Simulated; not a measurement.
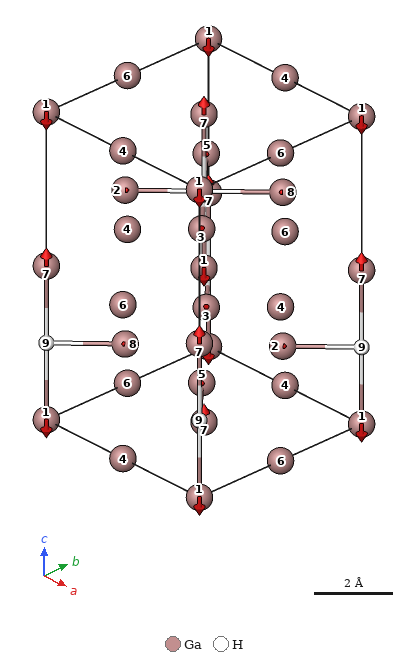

A relaxation of crystalline Ga8H (set up in I4/mmm) (coarse preliminary run). The starting structure is drawn; red arrows show the displacements (the part carried along by the change of the cell is left out), magnified 5 times.

A ball-and-stick model of the conventional cell (2 times the calculation's cell), seen from a free direction. Lengths and directions refer to the drawn axes.

Case: 1 H put on empty site 1 of 8 host cells, relaxed.

Computed with DFT PBE, scalar-relativistic, plane waves, PAW. Set-up: plane-wave cutoff 420 eV; k-point mesh 6 × 6 × 6; occupations gaussian; smearing width 0.1 eV; no spin polarisation; cell and atoms relaxed; force threshold 0.0325 eV/Å; at most 70 steps.

Question: Atoms of which element are displaced furthest, and by how much?

Answer: Gallium: up to 0.11 Å, against 0.00 Å for hydrogen.

Question: What happened in the run?

Answer: The largest moves relative to the cell, 0.11 Å, are those of Ga1 and Ga7. Ga1 goes along −c. H stays in place. Cell: a = b 5.771 → 6.023 Å (+4.4 %), c 9.066 → 8.576 Å (−5.4 %). Volume +3.0 %. Near-neighbour distances that change, for instance: Ga2–H9 2.040 → 2.106 Å, Ga1–H9 2.267 → 2.255 Å. The space group stays I4/mmm (No. 139). After 5 accepted moves (7 points after the start) the energy has fallen by 14.5 meV per atom. The largest force component goes from 0.18 to 0.018 eV/Å. The pressure goes from 2.51 to 0.13 GPa. The line search rejected the trial step at point 4 of the run, counted from 0. The SCF was repeated once at an unchanged geometry on a basis and grid sized afresh for the cell, which shifted the energy by 0.2 meV per atom at most. The run took 69 s on 2 threads of Arm Neoverse V2 (shared host), peak memory 0.61 GiB.
